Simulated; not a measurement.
## HfN: 5 runs along one coordinate

System: HfN (Imm2, 2 atoms in the cell).
Method: DFT PBEsol, scalar-relativistic, plane waves, PAW, no spin polarisation.

The 5 runs differ only in the geometry, by a shift of atoms along one path in a fixed cell. The shift s is measured from run 3: N2 moves along the Cartesian direction (0.00, −0.71, −0.71). The structure derives from an entry of the Crystallography Open Database.

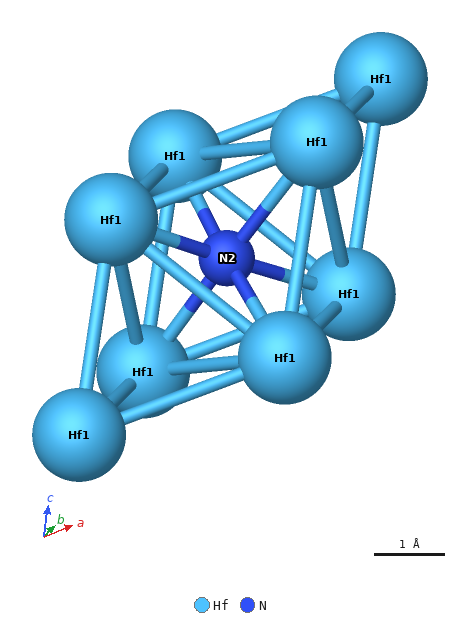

Figure 1. The structure of run 3 (ball-and-stick view of the cell of the calculation, seen slightly off an axis; atoms are numbered from 1 in the order of the input). An atom can appear more than once, as a periodic image.

## Input of run 3
```yaml
crystal:
  lattice:
    - [0.0, 2.259, 2.259]
    - [2.259, 0.0, 2.259]
    - [2.259, 2.259, 0.0]
  atoms:
    - { symbol: Hf, position: [0.0, 0.0, 0.0] }
    - { symbol: "N", position: [0.4843491195, 0.5, 0.5] }
basis:
  ecutwfc: 420
kpoints:
  mp_grid: { grid: [18, 18, 18] }
hamiltonian:
  xc: pbesol
scf:
  occupations: { method: gaussian, width: 0.15 }
output:
  forces: true
  stress: true
  eigenvalues: true
```

Command:
```bash
dft run input.yaml --threads 1 --pin off --max-ram 2560MiB --backend cpu --events-out ev --progress --plain --runs-dir out
```

Run 2 differs from it as follows:
```diff
-    - { symbol: "N", position: [0.4843491195, 0.5, 0.5] }
+    - { symbol: "N", position: [0.4921745597, 0.5, 0.5] }
```

## Results, with one run withheld

| run | shift s of N2 (Å) | free energy per atom, from the lowest run given (meV) | pressure (GPa) | force along the path (eV/Å) |
| --- | --- | --- | --- | --- |
| 1 | −0.1500 | 21.55 | −1.71 | 1.145 |
| 2 | −0.0250 | ? | ? | ? |
| 3 | 0.0000 | 0.00 | −2.69 | −0.577 |
| 4 | 0.0250 | 9.00 | −2.28 | −0.863 |
| 5 | 0.1250 | 80.09 | 0.94 | −1.976 |

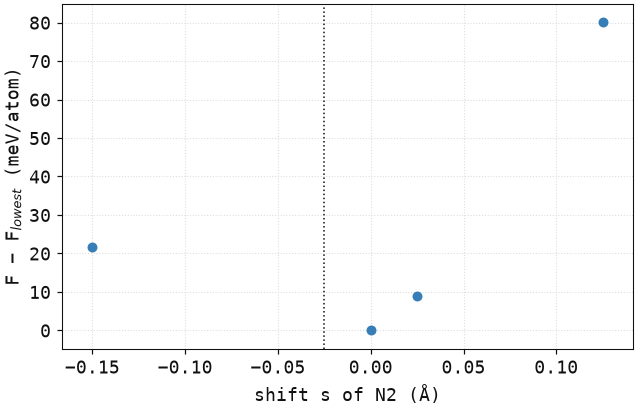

Figure 2. Free energy per atom of the runs given; the dotted line marks run 2.

Estimate the energy of run 2 from the others.

A quadratic polynomial in the coordinate, fitted to the 4 runs given, misses them by at most 0.06 meV per atom. With x = s − 0.0000, it reads F = 0.055669 + 284.15 x + 2849.5 x² (meV per atom). At run 2 it gives −5.27 meV per atom, and the run itself gives −5.41. The slope of the fit gives a force −dF/ds of −0.283 eV/Å along the path (summed over the atoms that move), and the printed forces give −0.289 eV/Å. The fit has its minimum at s = −0.0499 Å.

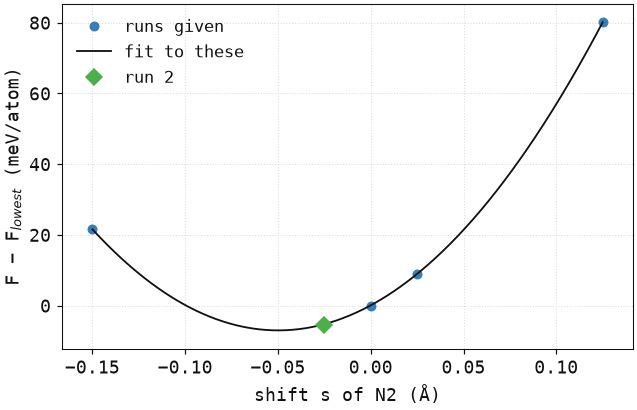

Figure 3. The fit and the withheld run.

## Output, shortened to warnings, some set-up lines, iterations and results (run 2)
```
Basis set: ecut = 420 eV, 459 PW (Γ), exchange–correlation on 48×48×48 points (8 copies of the dense FFT grid, shifted against one another)
Symmetry: 4 space group operations
k-points: 865 of 5832 (time reversal used)
Initial density: superposition of atomic densities (neutral atoms: chi_scale 0, normalization atom), corrected by the library's trained network
[...]
SCF iter   1: F=—  HF=-15980.249422 eV  |F-HF|=—  |Δ(HF+E_count)|=         —  Δρ=8.44e-3  dr2=1.45e-2  ethr=1.77e-3  ⟨swp⟩=4.8  Hψ=70709  notcnv=0
SCF iter   2: F=—  HF=-15980.245528 eV  |F-HF|=—  |Δ(HF+E_count)|=   3.89e-3  Δρ=2.35e-3  dr2=9.36e-4  ethr=4.68e-5  ⟨swp⟩=1.7  Hψ=25813  notcnv=0
SCF iter   3: F=—  HF=-15980.245318 eV  |F-HF|=—  |Δ(HF+E_count)|=   2.11e-4  Δρ=8.76e-4  dr2=1.19e-4  ethr=3.02e-6  ⟨swp⟩=2.0  Hψ=19992  notcnv=0
SCF iter   4: F=—  HF=-15980.245305 eV  |F-HF|=—  |Δ(HF+E_count)|=   1.26e-5  Δρ=3.27e-4  dr2=1.62e-5  ethr=3.84e-7  ⟨swp⟩=2.0  Hψ=30510  notcnv=0
SCF iter   5: F=—  HF=-15980.245278 eV  |F-HF|=—  |Δ(HF+E_count)|=   2.70e-5  Δρ=9.36e-5  dr2=1.31e-6  ethr=5.22e-8  ⟨swp⟩=2.2  Hψ=30769  notcnv=0
SCF iter   6: F=—  HF=-15980.245280 eV  |F-HF|=—  |Δ(HF+E_count)|=   1.53e-6  Δρ=2.03e-5  dr2=6.65e-8  ethr=3.23e-10  ⟨swp⟩=5.0  Hψ=87090  notcnv=0
SCF iter   7: F=-15980.245280 eV  HF=-15980.245280 eV  |F-HF|=1.48e-8  |Δ(HF+E_count)|=   1.11e-7  Δρ=5.12e-6  dr2=4.48e-9  ethr=2.15e-10  ⟨swp⟩=5.1  Hψ=66115  notcnv=0
SCF 1 converged in 7 iterations: F = -15980.245280 eV  dr2 = 4.48e-9
SCF converged after 7 iterations
Free energy (F): -15980.245280 eV
Harris-Foulkes:  -15980.245280 eV  (|F-HF|=1.48e-8)
Internal energy: -15980.237969 eV  (E = F + TS)
E sigma→0 (E₀):  -15980.241624 eV
Entropy (-TS):   -0.007311 eV (-3.655 meV/atom)
Fermi energy:    23.695015 eV
--- Per-component energies (eV) ---
  E_band       = 178.170112
  E_kinetic    = 556.544713
  E_local      = -4725.092944  (includes V_loc(G=0)·N_el)
  E_nonlocal   = -1192.720627
  E_hartree    = 2241.183591
  E_xc         = -358.777363
  E_vxc        = -344.218171  (∫ρ·V_xc dr)
  E_paw        = -6929.481592  (= ΣΔE_a)
  E_vpaw       = 1401.292597  (= ΣTr[D̂ρ^β])
  E_aug_tail   = 0.000093  (compensation charges beyond the density's cutoff)
  E_ewald      = -5573.173031
  E_core_change = 1.279190  (= ΣΔE_core)
  E_smearing   = -0.007311  (= −TS)
  E_closure    = -0.000000  (closes the sum)
  Σ components = -15980.245280   (vs F -15980.245280, Δ=0.00e0)
--- Forces (eV/Å), atoms counted from 1 ---
  atom   1  Hf     0.00000000    -0.20416804    -0.20416804
  atom   2  N      0.00000000     0.20417022     0.20417022
  max |Σ_I F_I| component: 2.18e-6 eV/Å
--- Stress (GPa, compression-positive) ---
       -3.011782       0.000000      -0.000000
        0.000000      -2.897475      -0.018712
       -0.000000      -0.018712      -2.897475
  P = ⅓ Tr σ = -2.9356 GPa (-29.356 kbar)
```

Notes: Spin–orbit coupling is left out, which matters for Hf. The cell holds an odd number of electrons but the run has no spin polarisation.

Timing: 5 timed runs behind this (PBEsol single point; inputs of 2 atoms) took 43 to 53 s of wall time each (median 47 s), on one thread of Intel Xeon Platinum 8259CL (Skylake/Cascade Lake). The hosts were shared, and the program was a development build.
